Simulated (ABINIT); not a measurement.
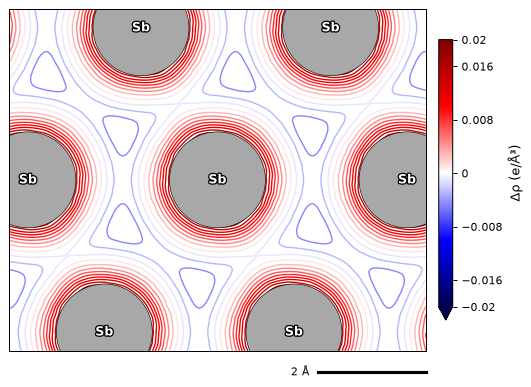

Sb. Difference of the valence pseudo-densities of two functionals at the same geometry, on the (101̄) plane of the calculation cell: one of BLYP and PBE less the other.

Space group I4/mmm; a cell that goes back to a database of computed crystals (as listed there, or changed since), not necessarily the ambient phase.

Both computed with ABINIT (plane waves, PAW), on the same k-point mesh. Grey discs cover the atomic cores.

```
Sb
1.0
    -1.57654    1.57654    2.71194
     1.57654   -1.57654    2.71194
     1.57654    1.57654   -2.71194
Sb
1
Direct
  0.00000 0.00000 0.00000
```

### Which was subtracted from which, and what does the map show?

It is BLYP less PBE. Against PBE, BLYP gives more density around Sb (+0.010 e/Å³ on average at 1.0 Å from the nucleus) and less density in the space between the atoms (−0.004 e/Å³ on average).

Wall times: PBE single point, 58 s; BLYP single point, 63 s. They ran on one thread of Intel Xeon Platinum 8259CL (Skylake/Cascade Lake). Launch command: `abinit run.abi > log 2>&1`. This isn't a like-for-like benchmark. The hosts were shared, so the times are rough.
